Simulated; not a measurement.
## Electronic structure of Ta$_{2}$N in real space

```
Ta N
1.0
    -2.89268   -0.06729   -0.06612
    -1.38807    2.68090   -0.00592
    -0.10360   -0.04910   -4.95377
Ta N
2 1
Direct
  0.32723 0.33241 0.25185
  0.66662 0.66559 0.74851
  0.00614 0.00200 0.99964
```

Space group P1; a structure from a database of computed crystals, not necessarily the ambient phase; changed on purpose from its base cell (all atoms moved at random, sigma 0.02 A a component, cell strained at random, sigma 0.03); not relaxed (largest force 1.1 eV/Å); computed pressure about 9 GPa in this cell; computed without spin polarisation.

These are results of DFT PBEsol, scalar-relativistic, plane waves, PAW, not measurements.

Core electrons are frozen (PAW), and the valence fields are smoothed inside the atomic spheres.

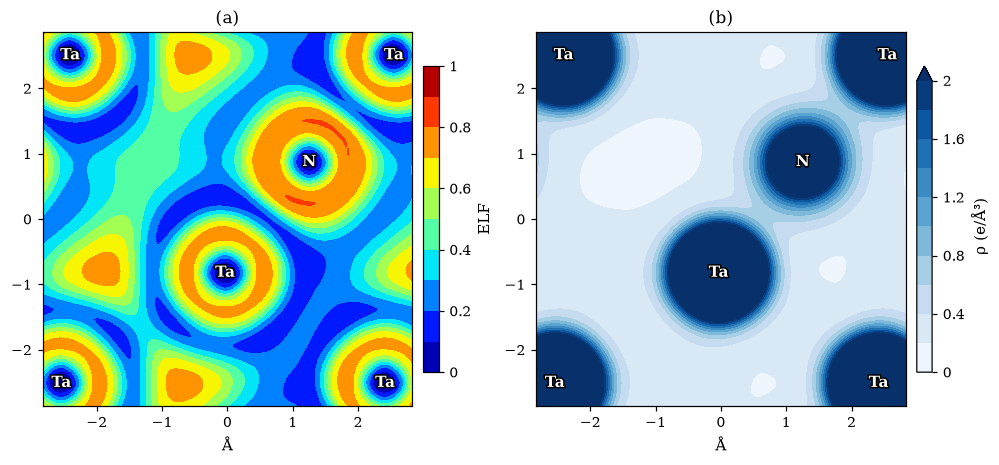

Figure 1. (a) ELF; (b) valence charge density (pseudo) on the (11̄0) plane of the conventional cell.

> What does the map show?

Atoms in the plane: Ta and N. Ta–N (2.08 Å): ρ is about 0.74 e/Å³ halfway; the ELF peaks at about 0.80 in the valence shell of N, 0.6 Å from its nucleus, and drops to about 0.20 between the two atoms: no shared electron pair shows on this line. Ta–N (2.13 Å): the density is about 0.66 e/Å³ at the midpoint; the ELF peaks at about 0.80 in the valence shell of N, 0.6 Å from its nucleus, and drops to about 0.20 between the two atoms: no localised pair shows between them. Ta–Ta (3.02 Å): ρ is about 0.27 e/Å³ halfway; the ELF is about 0.35 at the midpoint. Between the atoms the lowest density in this plane is 0.16 e/Å³. The ELF has a maximum of about 0.75 in the space between the atoms, 1.8 Å from four Ta atoms, on no atom or two-centre bond. The features right at Ta lie inside the PAW spheres, where the map follows smoothed inner orbitals and isn't to be read closely.

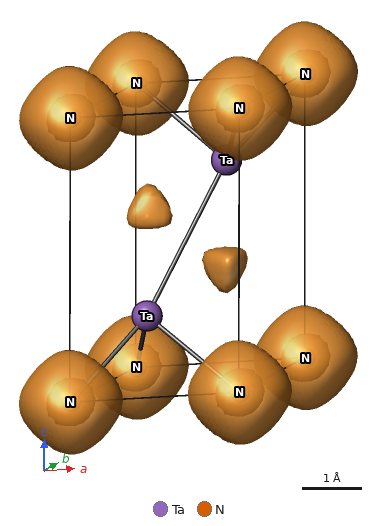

Figure 2. Isosurface of the electron localisation function at 0.65 (orange), seen slightly off an axis. Only the valence region is drawn (cores and ρ < 0.01 e/Å³ removed). Sticks mark near contacts.

> Identify the bonds, lone pairs and shells in this picture.

At this value the surface marks out one region wrapped around N (its valence shell) and two pockets between the atoms, centred on no nucleus (multi-centre or interstitial), counted in one cell of 3 atoms. Regions shared between cells count once. Profiles from the grid: Ta–Ta (2.89 Å): the ELF is about 0.30 at the midpoint: no localised pair shows between them.

> Does the calculation make it a metal, or give it a gap?

It has no gap at the Fermi level in this calculation; for some compounds with open d or f shells that is a failure of the functional, or of the magnetic order tried, and not a property.

Timing: the PBEsol single point behind this (3 atoms in its input) needed 28 s of wall time on 2 threads of Arm Neoverse V1, with a peak memory of 0.67 GiB. The command was `dft run input.yaml --threads 2 --pin off --max-ram 5120MiB --backend cpu --events-out ev --progress --plain --runs-dir out`. The host was shared, and the program was a development build.
